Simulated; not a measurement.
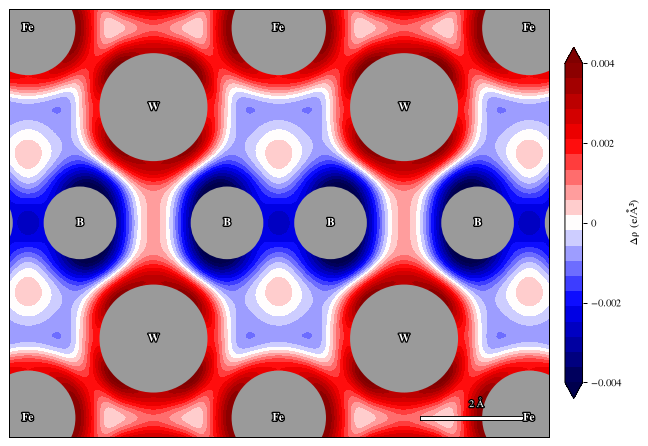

FeB2W2: difference of two self-consistent densities at the same geometry, ρ(PBEsol) − ρ(PBE), on the (100) plane of the conventional cell. Grey discs cover the cores, where the PAW densities can't be compared. Cores are masked to 0.9 Å (Fe), 0.7 Å (B) and 1.0 Å (W).

Space group Immm; computed without spin polarisation. Spin-orbit coupling, left out here, splits and shifts the levels of such heavy elements, by tenths of an eV up to several eV. The cell comes from a database of computed structures, not from a measurement.

Both runs: unnamed code, scalar-relativistic, plane waves and PAW, same cutoff, k-points and PAW files (made with PBE).

Question: How does the change of level move the electrons?

Answer: Against PBE, and outside the masked cores, the largest gain lies at the edge of the masked cores of Fe and W, and the largest loss lies at the edge of the masked core of B.
Bader charges are Fe −0.09, B −0.77 and W +0.82 e with PBE and Fe −0.13, B −0.71 and W +0.78 e with PBEsol. Among metals such charges hang on how the charge between the atoms is shared out.
At this volume the pressure is 5 GPa with PBE and −3 GPa with PBEsol.

Of two timed runs behind this (inputs of 5 atoms), the shorter took 40 s of wall time and the longer 41 s, on 2 threads of Arm Neoverse V1. Launch command: `dft run input.yaml --threads 2 --pin off --max-ram 4096MiB --backend cpu --events-out ev --progress --plain --runs-dir out`. The hosts were shared with other jobs. The program was a development build.
